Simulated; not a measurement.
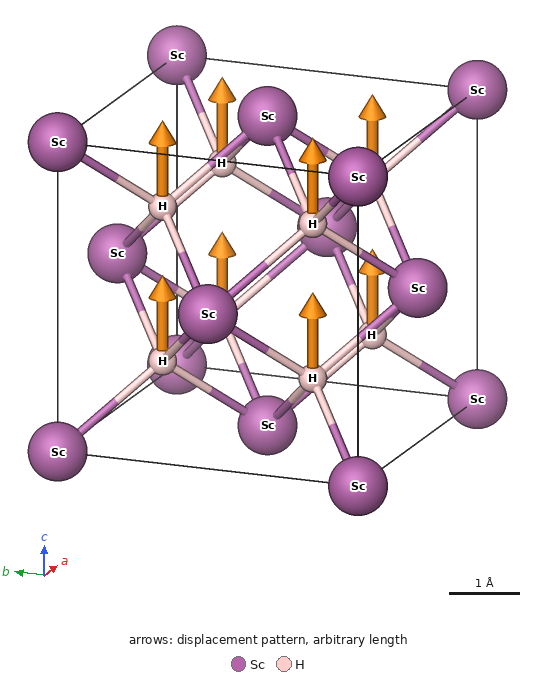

Phonons of solid ScH2 at 0.98 times its rest volume, space group Fm-3m (No. 225), at the zone centre. The optical levels lie at 1077 (×3), 1252 (×3) cm⁻¹. One mode is drawn. Displacements are drawn as orange arrows; their common scale and sign are arbitrary. A ball-and-stick model of the conventional cell (4 times the calculation's cell), seen from a free direction. Lengths and directions refer to the drawn axes.

Method: DFT LDA, scalar-relativistic, plane waves, PAW. (plane-wave cutoff 420 eV; k-point mesh 16 × 16 × 16; occupations fermi dirac; smearing width 0.15 eV; no spin polarisation)

The frequencies depend somewhat on the k-mesh and the smearing.

Question: Which of these frequencies is the drawn mode's?

Answer: The level at 1077 cm⁻¹. This is the T₁u mode (triply degenerate; one member of the set is drawn), the lowest optical level, infrared-active by symmetry. The Sc atoms hardly move; the H sublattice moves as a whole against them, along c; the kinetic energy is shared as H 96 %, Sc 4 %. In this calculation the crystal has no gap, so free carriers would screen its infrared response.

The LDA phonon run behind this took 26 s of wall time on one thread (processor not recorded). The program was a development build.
